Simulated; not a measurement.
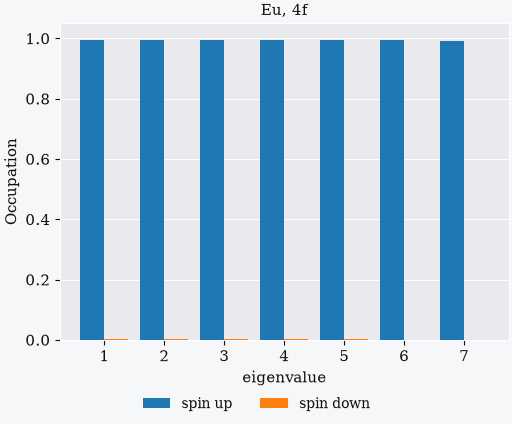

Eigenvalues of the local occupation matrix of the f shell (Löwdin-orthogonalised atomic projectors). System: EuAl2Ga2, space group I4/mmm, 5 atoms in the cell, EuAl2Ga2 type. Computed with an electronic-structure code: DFT PBE+U, scalar-relativistic, plane waves, PAW, Ueff = 6 eV on Eu f, spin-polarised, 5×5×5 k mesh, 420 eV cutoff.

Counting eigenvalues over 0.6 as filled, Eu has 7 filled f states (f⁷), 7 up and 0 down; the eigenvalues sum to 7.0.

The k mesh is coarse for this system. Spin-orbit coupling is left out, which matters for Eu. Open shells can settle in several states, and this one need not be the lowest.

The PBE+U single point behind this (5 atoms in its input) took 21 s on 4 threads of Arm Neoverse V2, with a peak memory of 0.52 GiB. The host was shared with other jobs. The program was a development build.
